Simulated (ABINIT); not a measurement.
# Phonon bands calculation of HgS (part 4 of 4)

Continued. System: HgS (2 atoms in the cell). Method: Kohn-Sham DFT of a periodic cell, PBE, PseudoDojo NC SR PBE v0.4.1 standard, no spin polarisation (ABINIT 10.8.3); cutoff 789.13 eV, 4×4×4 k-mesh, fermi-dirac of 0.05 eV. The structure derives from an entry of the Crystallography Open Database. The settings are looser than a standard set-up, so the numbers are not reference values.

Geometry of the input (Å; fractional positions):
```
0.0000  2.9952  2.9952
2.9952  0.0000  2.9952
2.9952  2.9952  0.0000
Hg 0.0000  0.0000  0.0000
S  0.7500  0.7500  0.7500
```

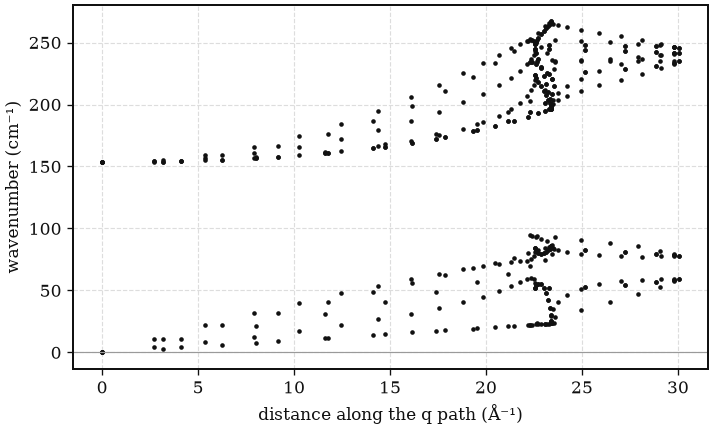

Phonon frequencies along the path of the input (imaginary ones negative). The highest is 267 cm⁻¹; no branch is clearly imaginary on this path.

### Summary

- outcome: converged
- space group (tolerance 0.01 Å): F-43m (216)
- electrons treated: 26
- free energy: −4834.5270 eV
- Fermi energy: 4.309 eV
- gap on the k-point mesh: none (metallic)
- pressure: 0.24 GPa
- largest force (length of the vector): under 0.001 eV/Å
- hardware: 1 thread of Arm Neoverse V1, 24 GiB of memory available, shared host
- wall time: 16 min
- peak memory: 0.26 GiB

### Notes

The settings depart from the standard set-up of this series, which can bear on the numbers. Also noted for this run: chneut/=0 not allowed with q/=0 => chneut reset to 0 locally; asr/=0 not allowed with q/=0 => asr reset to 0 locally. Points of doubt noted for this run: k mesh coarse for metal response. Spin–orbit coupling is left out, which matters for Hg.
